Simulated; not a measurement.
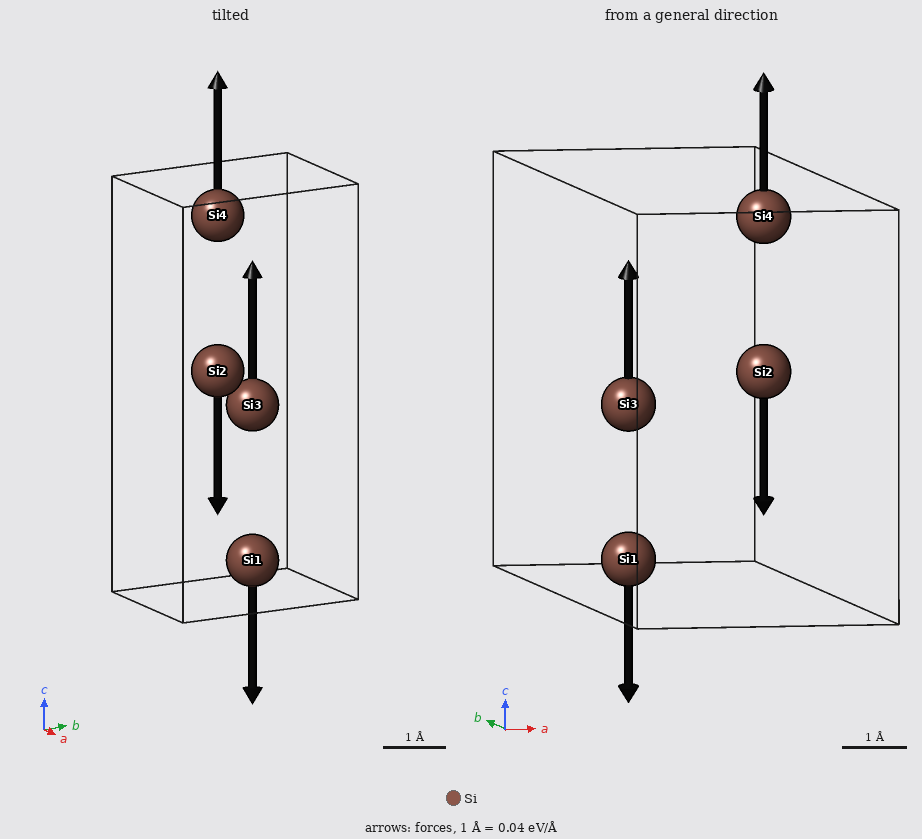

A spheres-only rendering, viewed slightly off an axis and from a general direction. The wireframe shows the simulation cell. The arrows are the computed forces on the atoms.

System: Si. Electronic-structure method: DFT LDA, scalar-relativistic, plane waves, PAW. Parameters: wavefunction cutoff 420 eV, k-point mesh 12×12×6, Gaussian smearing of 0.03 eV, no spin polarisation.

> Is the structure at rest?

No. The atoms still feel forces of up to about 0.079 eV/Å, above a usual threshold of 0.01 to 0.03 eV/Å.

> Which atom is furthest from force balance?

All Si atoms, about 0.079 eV/Å.

Origin of the cell: a structure listed in the Materials Project. The cell was then strained or its atoms displaced on purpose. It went into a calculation with the program.

Timing: the LDA single point behind this (4 atoms in its input) took 8.2 s on one thread (processor not recorded). The program was a development build.
